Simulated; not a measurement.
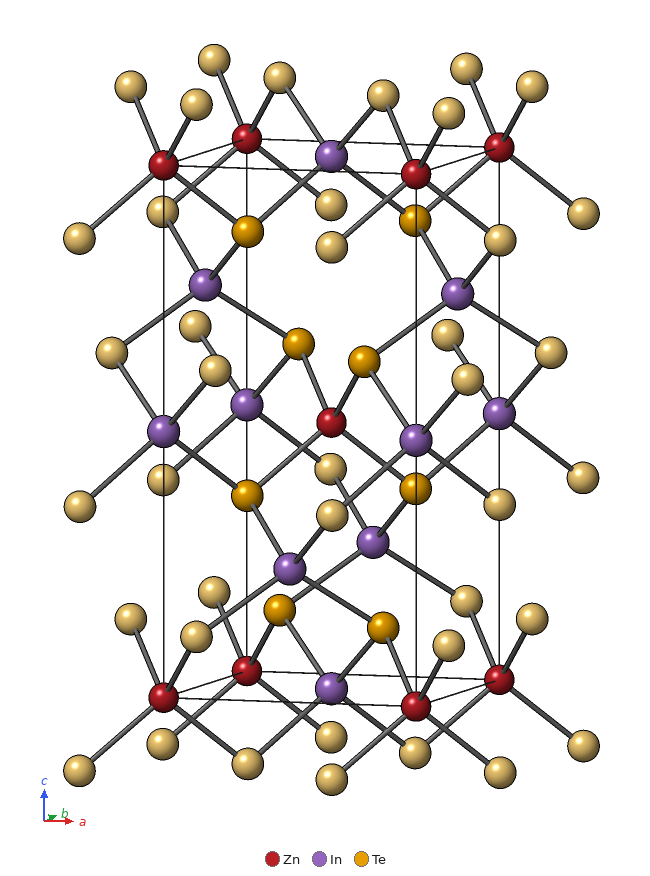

Crystal structure, ball-and-stick style, seen slightly off an axis. Lines trace the edges of the conventional unit cell. Periodic images bonded to atoms of the box are shown as well, in fainter colours.

ZnIn2Te4, space group I-4 (No. 82), a = 6.202 Å, b = 6.202 Å, c = 12.491 Å, α = 90.00°, β = 90.00°, γ = 90.00°. Origin of the cell: a structure listed in the Materials Project. Earlier steps of the study may have refined or changed the cell and positions. An electronic-structure calculation with the program was run on it.

This one geometry was computed with an electronic-structure code (DFT, plane waves, PAW) at six levels of theory: PBE0, r2SCAN, PBE with spin-orbit coupling, HSE06, LDA and Hartree-Fock. It was relaxed beforehand with r2SCAN.

Question: Which level gives the highest pressure at this volume, and what does that say about its equilibrium volume?

Answer: Highest: Hartree-Fock (2.9 GPa), which points to the largest equilibrium volume. Lowest, with the smallest volume: LDA (-2.3 GPa). Levels within 0.5 GPa of each other can't be told apart.

Question: How does the band gap change with the level of theory?

Answer: PBE with spin-orbit coupling: a gap of 0.67 eV, direct; LDA: a gap of 0.75 eV, direct; r2SCAN: a gap of 1.36 eV, direct; HSE06: a gap of 1.69 eV, direct; PBE0: a gap of 2.28 eV, direct; Hartree-Fock: a gap of 7.18 eV, direct.

Question: Collect the results in a table.

Answer:
| level | cutoff (eV) | k-mesh of the run's cell | gap (eV) | pressure (GPa) |
| --- | --- | --- | --- | --- |
| PBE0 | 420 | 4×4×4 | 2.28 | -0.2 |
| r2SCAN | 500 | 6×6×6 | 1.36 | 0.0 |
| PBE with spin-orbit coupling | 420 | 6×6×6 | 0.67 | 1.3 |
| HSE06 | 420 | 4×4×4 | 1.69 | 0.0 |
| LDA | 420 | 6×6×6 | 0.75 | -2.3 |
| Hartree-Fock | 420 | 4×4×4 | 7.18 | 2.9 |

Gaps are taken on the k-mesh, the band path or extra points of each run.

Cost: 6 timed runs behind this (inputs of 7 atoms) needed 21 s to 2.9 min of wall time each (median 91 s), on 2 threads of AMD EPYC 7R13 (Zen 3), plus one NVIDIA H100 GPU for 4 of the runs. For example: LDA single point, 21 s on 2 threads; r2SCAN single point, 44 s on 2 threads; PBE0 single point, 2.3 min on one NVIDIA H100 GPU, with 2 threads; HSE06 single point, 2.4 min on one NVIDIA H100 GPU, with 2 threads. The times give a sense of scale, and aren't a controlled comparison. The hosts were shared, and the program was a development build.
